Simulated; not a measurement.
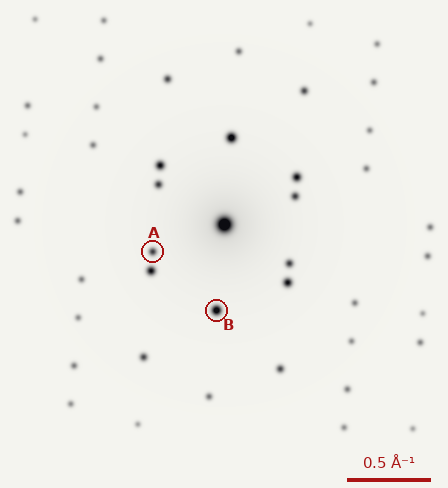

Computed electron diffraction pattern, 120 kV, single scattering only, B = 0.5 Å². Two individuals of a reflection twin are superposed (a geometric construction: whether this twin forms is not tested). Crystal: Co, space group P6_3/mmc (No. 194), a = 2.51 Å, c = 4.07 Å (hexagonal axes), zone axis [101]. Structure: the input geometry of an electronic-structure calculation (not necessarily at equilibrium).

In the first individual spot A is 0 -1 0 and spot B is 1 -1 -1.

Find the twin plane.

Answer. (1-1-1). The spot positions of the combined pattern are mirror-symmetric about the row through 1 -1 -1 (d = 1.916 Å), which both individuals share, while a single individual has only symmetry 2mm without that mirror line. Friedel's law adds the mirror line at right angles, so a twin on (7 11 -7) would give the same picture; the more widely spaced plane was used.

Which other reflections coincide?

Answer. Within the frame only the reflections of the common row coincide.

The run behind this (2 atoms in its input) needed 9.7 s of wall time on 2 threads (processor not recorded). The program was a development build.
